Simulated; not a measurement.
System: C, space group Fd-3m (No. 227).

Starting cell:
```xyz
2
Lattice="0.0000 1.7834 1.7834 1.7834 0.0000 1.7834 1.7834 1.7834 0.0000" Properties=species:S:1:pos:R:3 pbc="T T T"
C     1.7834    1.7834    1.7834
C     2.6751    2.6751    2.6751
```

Calculation: deformation of a crystal at fixed volume, lengths along the axis scaled against those across it, fractional coordinates fixed, by plane-wave density functional theory with PAW datasets, free energies less that of the undisturbed cell, pressure positive in compression; scalar-relativistic. Level: PBE, no spin polarisation.

| setting | value |
| --- | --- |
| wave cutoff | 420 eV |
| k mesh | 12×12×12 |
| occupations | Gaussian |
| smearing width | 0.05 eV |
| k shift | (0, 0, 0) (mesh steps) |
| start | as given |
| path | trigonal |
| axis direction | (0.5774, 0.5774, 0.5774) (Cartesian unit vector) |

What does the calculation give for the energy change, pressure and gap on the k mesh against relative axial ratio? The relative axial ratio takes the values 0.50, 0.60, 0.71, 0.85, 0.93, 1.00, 1.08, 1.20, 1.41, 1.70, 2.00.

The energy change is 7223 meV/atom at relative axial ratio 0.50 and 3980 meV/atom at 2.00; the lowest computed point is at relative axial ratio 1.00 (0 meV/atom), and no other minimum shows. The pressure goes from 331 GPa at relative axial ratio 0.50 to 148 GPa at 2.00, not monotonically, with a low of 2 GPa at 1.00. The gap on the k mesh is closed at 5 of the 11 points and is largest, 4.160 eV, at 1.00.

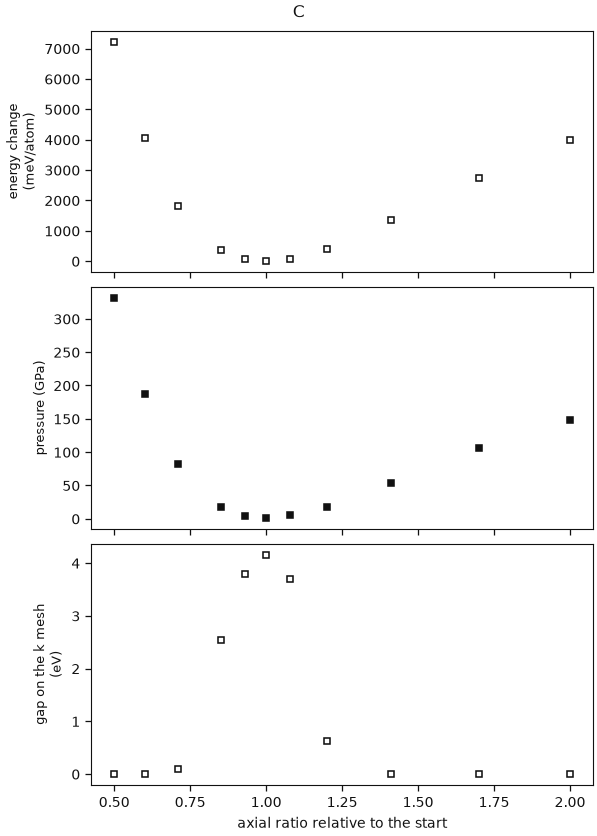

Caveats: atoms far too close at some points of the scan; gap closes along the scan on a mesh chosen for the insulator; reference crystal is not relaxed.

Cost: 11 of the runs behind this (PBE single point; inputs of 2 atoms) needed 0.69 to 1 s of wall time each (median 0.74 s), on one thread of Arm Neoverse V1 or Intel Xeon 6975P-C (Granite Rapids). Launch command: `dft run input.yaml --threads 1 --pin off --max-ram 2560MiB --backend cpu --events-out ev --progress --plain --runs-dir out`. The hosts were shared with other jobs. The program was a development build.
